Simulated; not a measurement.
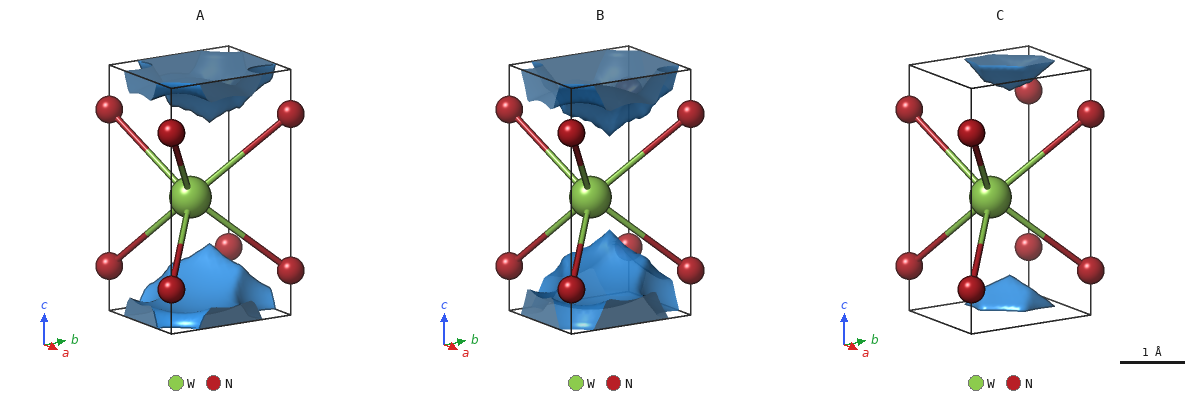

Three surfaces of the space that a probe's centre can reach in WN2 (P-6m2, No. 187), computed for probe radii of 0.15, 0.25, 0.55 Å, in shuffled order. Pale faces close the region where the drawn box cuts it.

Hard-sphere model; covalent radii (Cordero): W 1.62 Å, N 0.71 Å.

Origin of the cell: coordinates from a relaxation with DFT PBEsol, scalar-relativistic, plane waves, PAW.

```cif
data_structure
_symmetry_space_group_name_H-M 'P-6m2'
_symmetry_Int_Tables_number 187
_cell_length_a 2.8959
_cell_length_b 2.8959
_cell_length_c 3.8891
_cell_angle_alpha 90.000
_cell_angle_beta 90.000
_cell_angle_gamma 120.000
_cell_volume 28.25
loop_
_atom_site_label
_atom_site_type_symbol
_atom_site_symmetry_multiplicity
_atom_site_Wyckoff_symbol
_atom_site_fract_x
_atom_site_fract_y
_atom_site_fract_z
_atom_site_occupancy
W1 W 1 f 0.66667 0.33333 0.50000 1
N1 N 2 g 0.00000 0.00000 0.81876 1
```

**Which panel belongs to which radius, and what does each show?**

B: 0.15 Å, a two-dimensional network in layers parallel to (001), 20 % of the volume. A: 0.25 Å, a two-dimensional network in layers parallel to (001), 14 % of the volume. C: 0.55 Å, isolated pockets that do not connect across cells, 2.2 % of the volume. The larger the probe, the smaller the space left to it.

Cost: the PBEsol cell relaxation behind this (3 atoms in its input) took 23 s of wall time on 2 threads of Arm Neoverse V1, with a peak memory of 0.36 GiB. Command: `dft run input.yaml --threads 2 --pin off --max-ram 5120MiB --backend cpu --events-out ev --progress --plain --runs-dir out`. The host was shared, and the program was a development build.
